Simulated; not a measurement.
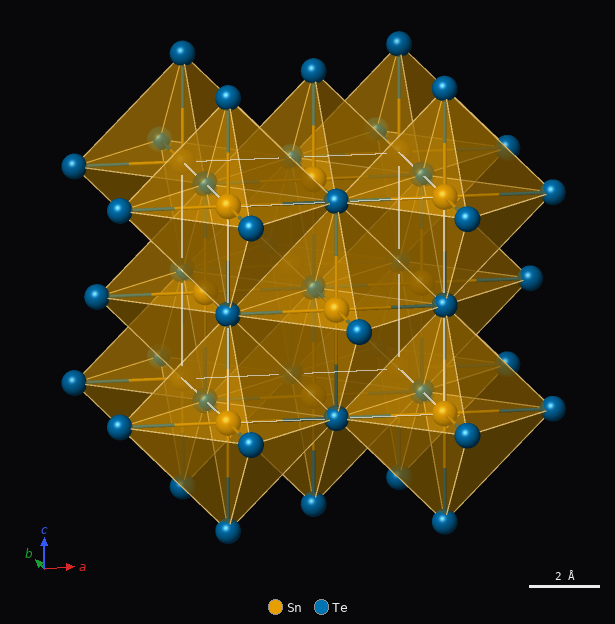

Crystal structure, polyhedral style, seen slightly off an axis. The parallelepiped is the conventional unit cell. A few atoms beyond the faces are included.

SnTe, space group Fm-3m (No. 225), a = 6.41 Å, b = 6.41 Å, c = 6.41 Å, α = 90.00°, β = 90.00°, γ = 90.00°.

Level of theory and settings: DFT PBE, spin-orbit coupling, plane waves, PAW, a cutoff energy of 420 eV, k-points about 0.17 Å⁻¹ apart, Gaussian smearing of 0.01 eV, no moments seeded, so the run stays non-magnetic, spinor wavefunctions.

### Does it come out as a metal, or with a gap?

A semiconductor at this level, with a gap of 0.10 eV, direct.

Starting structure: a structure as deposited in the Crystallography Open Database. Earlier steps of the study, as a rule a relaxation of our own, may have changed the cell and positions, so they can lie some per cent off the listed ones. A calculation with the program used it as input.

A run of the calculation behind this (2 atoms in its input, 2 SCF iterations) needed 32 s of wall time on one thread of Arm Neoverse V2. The host was shared with other jobs. The program was a development build.
